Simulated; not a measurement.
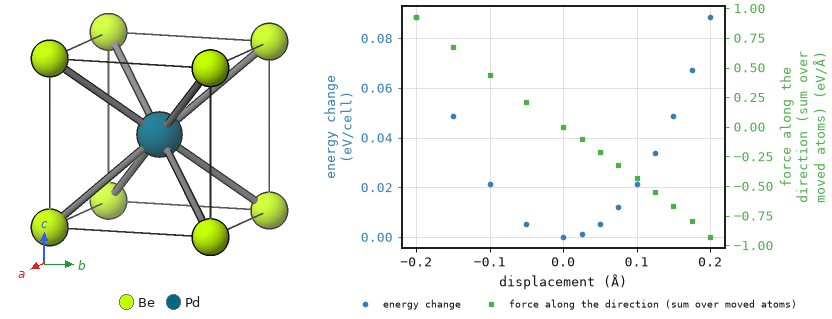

The figure shows the energy change and force along the direction (sum over moved atoms) against displacement for BePd, space group Pm-3m (No. 221). The cell is drawn beside the plot.

The given structure:
```xyz
2
Lattice="2.8130 0.0000 0.0000 0.0000 2.8130 0.0000 0.0000 0.0000 2.8130" Properties=species:S:1:pos:R:3 pbc="T T T"
Be    0.0000    0.0000    0.0000
Pd    1.4065    1.4065    1.4065
```

Calculation: all atoms of one element of a crystal moved along a line, all else fixed, by plane-wave density functional theory with PAW datasets, free energies less that of the undisturbed cell; scalar-relativistic. Level: r2SCAN, no spin polarisation.

wave cutoff 500 eV; k mesh 16×16×16; occupations Gaussian; smearing width 0.15 eV; k shift (0, 0, 0) (mesh steps); start as given; moved element Pd; direction (−0.5774, −0.5774, −0.5774) (Cartesian unit vector).

The points at displacement −0.15, −0.05, 0.1 and 0.2 follow from computed ones by symmetry.

Q: Is the starting structure at a minimum along this coordinate?

A: Yes: the energy rises on both sides of the starting structure, which is therefore a minimum along this path.

Q: What does the force along the direction (sum over moved atoms) do across the range?

A: It falls from 0.93 eV/Å at displacement −0.200 Å to −0.93 eV/Å at 0.200 Å, and changes sign near 0.000 Å.

Q: What does the calculation give for the harmonic force constant k (E = k x²/2 near the start)?

A: 4.23 eV/Å².

Note: reference crystal is not relaxed.

Time and hardware: 9 of the runs behind this (r2SCAN single point; inputs of 2 atoms) took 7.8 to 32 s of wall time each (median 24 s), on one thread of Arm Neoverse V2. Launch command: `dft run input.yaml --threads 1 --pin off --max-ram 2560MiB --backend cpu --events-out ev --progress --plain --runs-dir out`. The hosts were shared, so the times are rough. The program was a development build.
